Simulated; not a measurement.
Start from this file.

```xyz
8
Lattice="5.4918 0.0000 0.0000 0.0000 5.4918 0.0000 0.0000 0.0000 5.4918" Properties=species:S:1:pos:R:3 pbc="T T T"
Al    0.0000    0.0000    0.0000
P     1.3730    1.3730    1.3730
Al    0.0000    2.7459    2.7459
P     1.3730    4.1189    4.1189
Al    2.7459    0.0000    2.7459
P     4.1189    1.3730    4.1189
Al    2.7459    2.7459    0.0000
P     4.1189    4.1189    1.3730
```

> Summarise the structure in words.

Formula: AlP. The symmetry is that of F-43m (No. 216), on a face-centred cubic lattice. The arrangement is known as zinc blende (sphalerite type). The cell has 8 atoms, namely 4 Al, 4 P. The polyhedra are AlP4 tetrahedra; they share corners. Each Al atom is coordinated by four P in a tetrahedral arrangement at 2.38 Å. P is coordinated by four Al in a tetrahedral arrangement at 2.38 Å. The bonds build a three-dimensional framework.

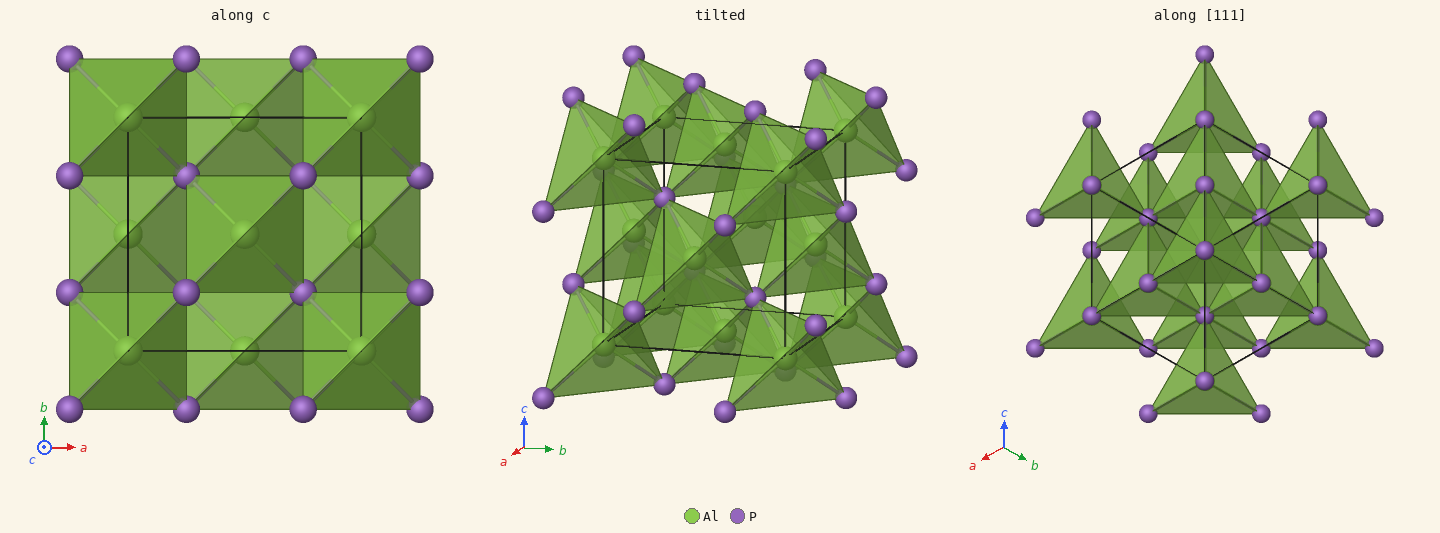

Drawn in the polyhedral manner and seen along the c axis, slightly off an axis and along [111]. The lines enclose the conventional unit cell; boundary atoms appear with their images. Some neighbours outside the box are added.

The starting point was a structure as deposited in the Crystallography Open Database. Earlier steps of the study may have refined or changed the cell and positions. It was the input of a calculation with the program.

Time and hardware: the PBEsol phonon run behind this needed 26 s (wall time) on one thread of Intel Xeon Platinum 8259CL (Skylake/Cascade Lake), with a peak memory of 0.47 GiB. The command was `dft run input.yaml --threads 1 --pin off --max-ram 3072MiB --backend cpu --events-out ev --progress --plain --runs-dir out`. The host was shared with other jobs. The program was a development build.
